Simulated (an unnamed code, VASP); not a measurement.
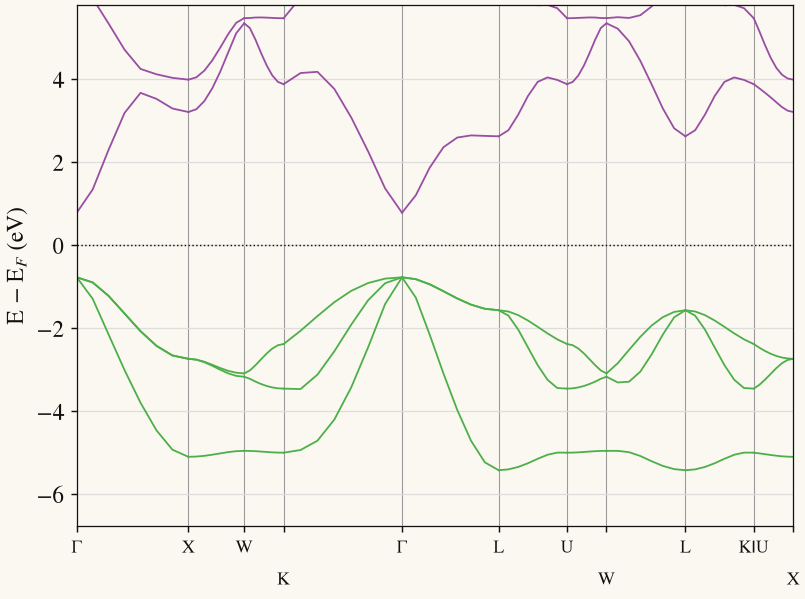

Band structure. Energies are counted from the Fermi level, put mid-gap where there is a gap.

**Which of these calculations gave it?**
A. ScGa₃, space group Pm-3m (No. 221), 4 atoms in the cell (cubic a = 4.095 Å); AM05
B. cubic perovskite-type SrFeO₃, space group Pm-3m (No. 221), 5 atoms in the cell (cubic a = 3.829 Å); PBEsol
C. GaSe, space group R3m, 4 atoms in the primitive cell (a = 3.774 Å, c = 26.114 Å (hexagonal axes)); PBEsol
D. zincblende CdSe, space group F-43m (No. 216), 2 atoms in the primitive cell (cubic a = 6.093 Å); HSE06

D. The bands leave a gap. The gap along this path is 1.56 eV and direct: both edges lie at Γ. Three bands meet at the valence-band top at Γ: it is triply degenerate (spin aside). The top valence band spans 2.3 eV and the lowest conduction band 4.6 eV. A face-centred cubic lattice: the path Γ–X–W–K–Γ–L–U–W–L–K|U–X runs through the special points of its Brillouin zone.

VASP 6.6.1; HSE06, VASP PAW PBE potentials, release 64 (Cd, Se), no spin polarisation, no spin-orbit coupling, 6×6×6 k mesh, 520 eV cutoff, Gaussian smearing of 0.02 eV.

The PAW data sets were made with another functional. Spin-orbit coupling is left out, which matters for Se. The usual form of CdSe is wurtzite, though both occur. The cell was derived from a database entry in an earlier step, so it needn't be the measured one.

Wall times: PBEsol band structure in the unnamed code (2 runs, 4 to 5 atoms), 34 to 73 s each on 2 threads. They ran on various AMD EPYC, Arm Neoverse and Intel Xeon processors. The hosts were shared, and one program was a development build of the unnamed code.
